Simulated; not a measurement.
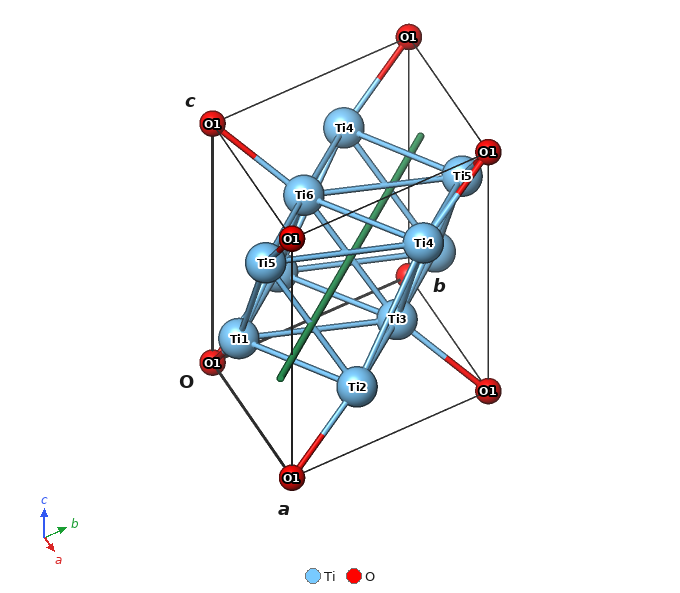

Crystal: Ti6O, a calculation's input that goes back to an entry of the Crystallography Open Database (an earlier step may have relaxed or displaced it). The coloured rod is the axis of a symmetry operation of the crystal. Geometry calculated from the standardised cell; symmetry tolerance 0.002 Å.

a = 5.115 Å, b = 5.115 Å, c = 4.749 Å, α = 90.00°, β = 90.00°, γ = 120.00°.

| atom | x | y | z |
| --- | --- | --- | --- |
| Ti1 | 0.3311 | 0.0000 | 0.2603 |
| Ti2 | 0.0000 | 0.3311 | 0.2603 |
| Ti3 | 0.6689 | 0.6689 | 0.2603 |
| Ti4 | 0.0000 | 0.6689 | 0.7397 |
| Ti5 | 0.6689 | 0.0000 | 0.7397 |
| Ti6 | 0.3311 | 0.3311 | 0.7397 |
| O1 | 0.0000 | 0.0000 | 0.0000 |

Take the operation x, y, z → −y+1, −x+1, −z+1.

What kind of operation is it, and where does it lie?

Answer. It is a 2-fold rotation, about the line along [−1 1 0] through (1/2, 1/2, 1/2).

Onto which atom does it carry each atom (up to whole multiples of a, b and c)?

Answer. Ti1 → Ti4, Ti2 → Ti5, Ti3 → Ti6, Ti4 → Ti1, Ti5 → Ti2, Ti6 → Ti3, O1 → O1.

What is the crystal's space group?

Answer. P-31m (No. 162).

Timing: the PBE single point behind this (7 atoms in its input) took 12 s of wall time on 2 threads of Intel Xeon 6975P-C (Granite Rapids), with a peak memory of 0.73 GiB. The host was shared with other jobs. The program was a development build.
